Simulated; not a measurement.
# Fermi surface of MnRh in space group P4/mmm

```xyz
2
Lattice="2.7789 0.0000 0.0000 0.0000 2.7789 0.0000 0.0000 0.0000 3.5600" Properties=species:S:1:pos:R:3 pbc="T T T"
Mn    0.0000    0.0000    0.0000
Rh    1.3895    1.3895    1.7800
```

Method: DFT PBE, scalar-relativistic, plane waves, PAW; levels and slopes on a dense k mesh at the converged density. Collinear spin polarisation. Mesh 26×26×20, interpolated with the band slopes. Unrelaxed database geometry.

### 1. The sheets

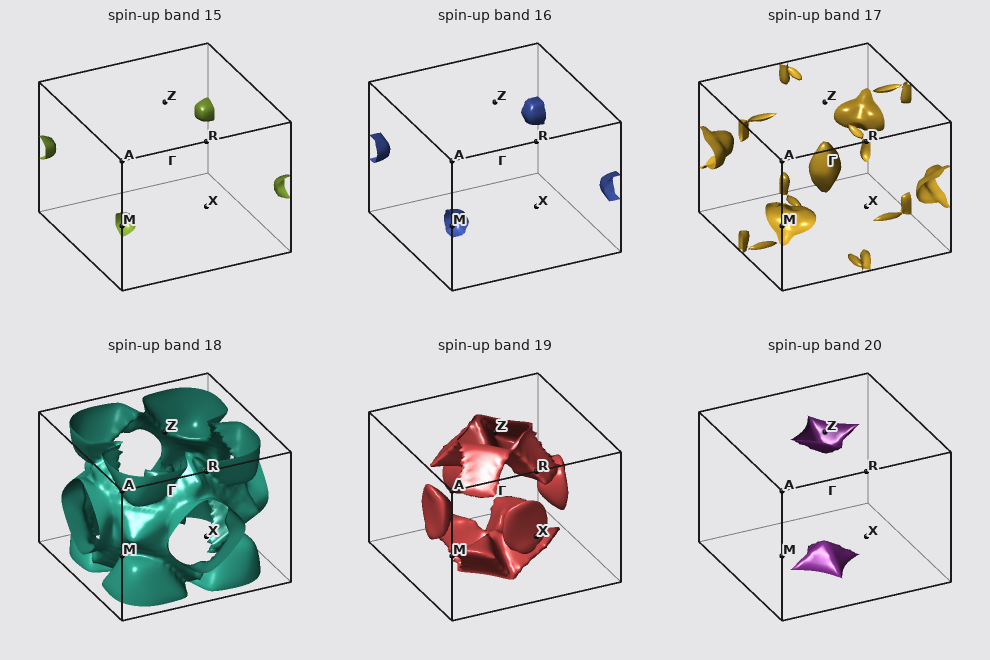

The figure shows the computed Fermi surface of this crystal. Each panel holds one band. The brighter face of a sheet looks towards empty states. Only the first six of 10 bands are drawn.

Question: Describe the Fermi surface sheet by sheet.

Answer: Ten bands cross the Fermi level; this is a three-dimensional metal.

Spin-up band 15: one hole pocket centred at M (0.30 % of the zone).
Spin-up band 16: one hole pocket centred at M (0.51 % of the zone).
Spin-up band 17: one hole pocket centred at M (1.7 % of the zone), one hole pocket centred at Γ (0.48 % of the zone) and two hole pockets centred at R (each 0.15 % of the zone).
Spin-up band 18: one hole pocket centred at Γ (1.0 % of the zone) and a sheet that is open in all directions, neither an electron nor a hole pocket (the band is filled at Z and X and empty at Γ, M, A and R).
Spin-up band 19: one electron pocket centred at Z (7.1 % of the zone) and four electron pockets on the Γ–X line (each 0.57 % of the zone).
Spin-up band 20: one electron pocket centred at Z (0.90 % of the zone).
A pocket cut by a face of the zone is counted once with the part on the opposite face.

### 2. The two spins

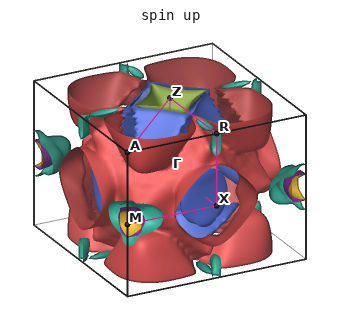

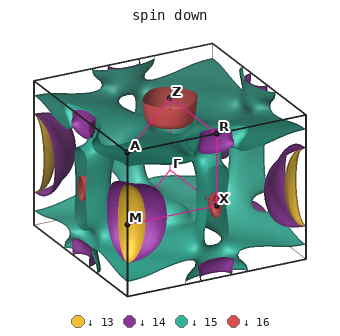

Spin-resolved Fermi surfaces of this crystal; the net moment is 3.4 μB per cell, and spin up is the majority channel.

Question: What is the spin polarisation of the states at the Fermi level?

Answer: Spin up has six and spin down four bands crossing, with 1.5 and 1.0 states/eV per cell, so (N↑ − N↓)/(N↑ + N↓) = 0.18.

### 3. Weight on the atoms

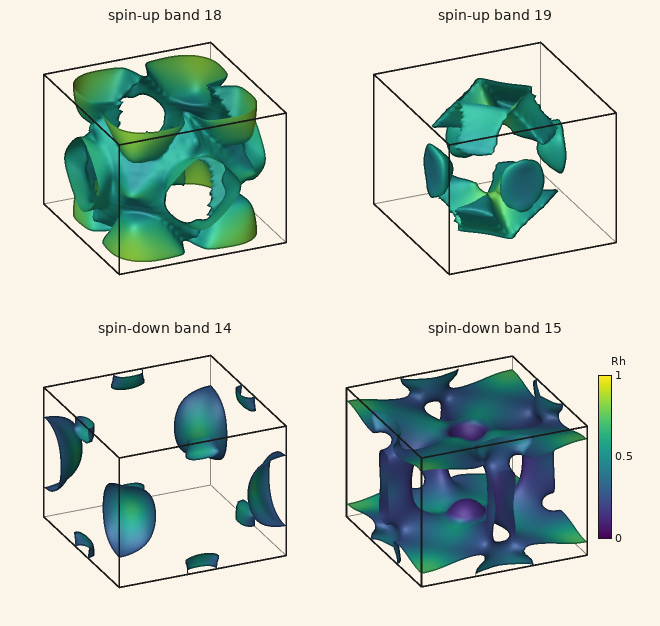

Fermi surface of this crystal (the four sheets of greatest area among ten bands), coloured by the weight of the states on Rh (Voronoi cells).

Question: How much Rh character do the sheets have, and what else?

Answer: Spin-up band 18: Rh (61 %) and Mn (39 %). Spin-up band 19: Rh (56 %) and Mn (44 %). Spin-down band 14: Mn (60 %) and Rh (40 %). Spin-down band 15: Mn (69 %) and Rh (31 %).

### 4. Cuts and bands

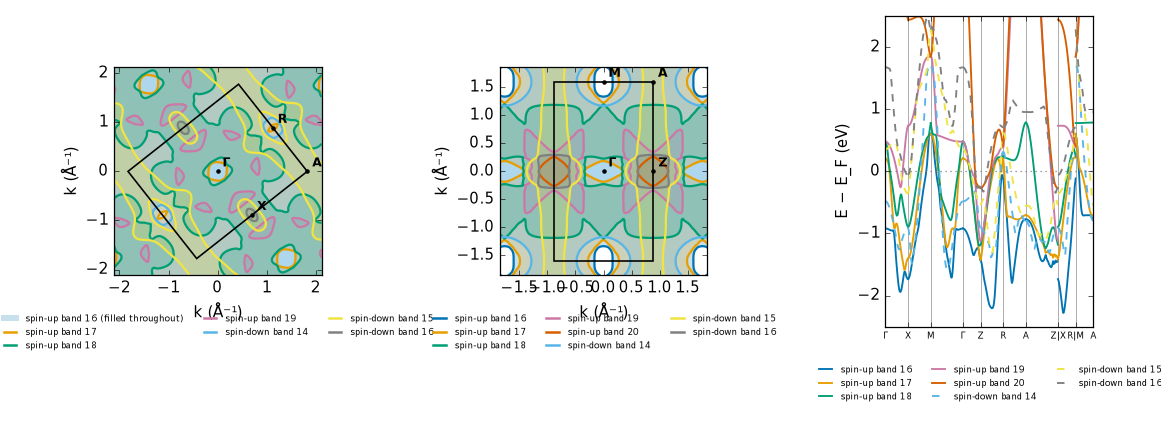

This crystal: cuts through the Fermi surface in the plane through Γ, A and R and the plane through Γ, Z and M, filled states shaded, and the bands that cross the Fermi level. Of the ten bands that cross, the eight with the highest density of states are drawn and listed.

Question: Give each band's level at the labelled points, in eV from the Fermi level.

Answer:
```json
{"band": "spin-up band 16", "Γ": "−0.92", "Z": "−1.43", "M": "+0.60", "A": "−0.77", "R": "−0.11", "X": "−1.73"}
{"band": "spin-up band 17", "Γ": "+0.21", "Z": "−1.43", "M": "+0.60", "A": "−0.70", "R": "+0.22", "X": "−1.40"}
{"band": "spin-up band 18", "Γ": "+0.48", "Z": "−1.18", "M": "+0.78", "A": "+0.79", "R": "+0.24", "X": "−0.89"}
{"band": "spin-up band 19", "Γ": "+0.48", "Z": "−1.12", "M": "+1.85", "A": "above", "R": "+0.39", "X": "+0.73"}
{"band": "spin-up band 20", "Γ": "above", "Z": "−0.27", "M": "+1.85", "A": "above", "R": "+0.41", "X": "+2.44"}
{"band": "spin-down band 14", "Γ": "−0.48", "Z": "−0.91", "M": "+1.69", "A": "−0.80", "R": "+0.32", "X": "−0.91"}
{"band": "spin-down band 15", "Γ": "+0.36", "Z": "−0.54", "M": "+2.29", "A": "−0.56", "R": "+0.63", "X": "−0.36"}
{"band": "spin-down band 16", "Γ": "+1.68", "Z": "−0.24", "M": "+2.29", "A": "+0.96", "R": "+0.71", "X": "−0.06"}
```

Negative values are filled states; "above" and "below" lie outside the plotted window.

### 5. Speeds

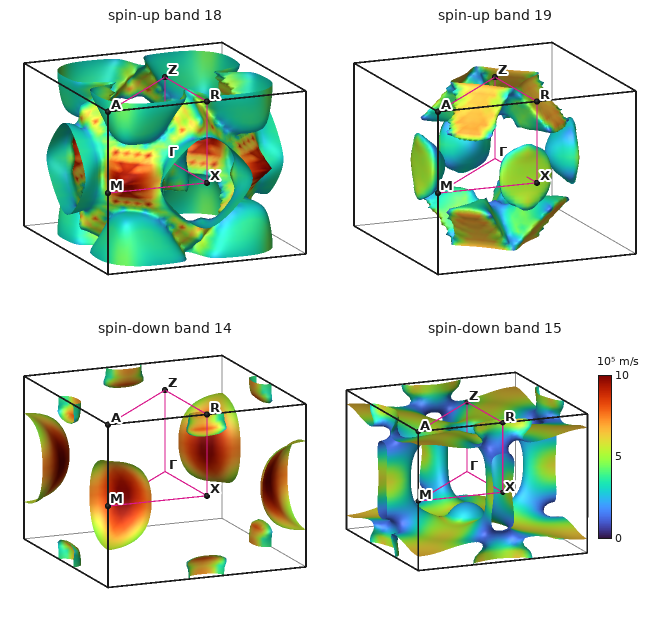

Fermi surface of this crystal (the four sheets of greatest area among ten bands), coloured by the Fermi speed.

Question: How fast are the electrons on each sheet?

Answer: Spin-up band 18: 2.7 to 9.2 × 10⁵ m/s over most of the sheet, 3.9 × 10⁵ m/s on average over states. Spin-up band 19: 2.1 to 6.9 × 10⁵ m/s over most of the sheet, 3.8 × 10⁵ m/s on average over states. Spin-down band 14: 3.5 to 9.8 × 10⁵ m/s over most of the sheet, 6.4 × 10⁵ m/s on average over states. Spin-down band 15: 1.4 to 6.3 × 10⁵ m/s over most of the sheet, 3.3 × 10⁵ m/s on average over states.

### 6. Quantum oscillations

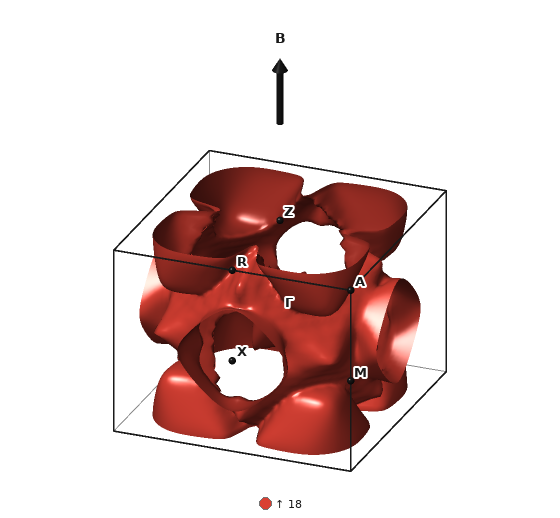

A band of this crystal with a closed pocket at the Fermi level (other bands may have more); the arrow B points along [001]. One band is drawn. The brighter face of a sheet looks towards empty states. Conventional cell: a = 2.78 Å, b = 2.78 Å, c = 3.56 Å, α = 90.00°, β = 90.00°, γ = 90.00°.

Question: Estimate the largest cross-section normal to [001], and the quantum-oscillation frequency for a field along [001], of the pocket of spin-up band 18 at Γ.

Answer: The hole pocket of spin-up band 18 at Γ: about 0.17 Å⁻², so F = ħA/2πe ≈ 1.8 kT; it holds 0.010 holes per cell.

The run ends with a net moment of 3.4 μB a cell, the order reached from its starting moments, not necessarily the lowest. Spin-orbit coupling is left out; with Rh it can split, shift or remove sheets. Necks and pockets thinner than about two mesh steps aren't resolved, so separate pockets may in truth be joined.

Time for the whole run: 92 s on 1 thread of Arm Neoverse V1 (shared host), peak memory 0.82 GiB.
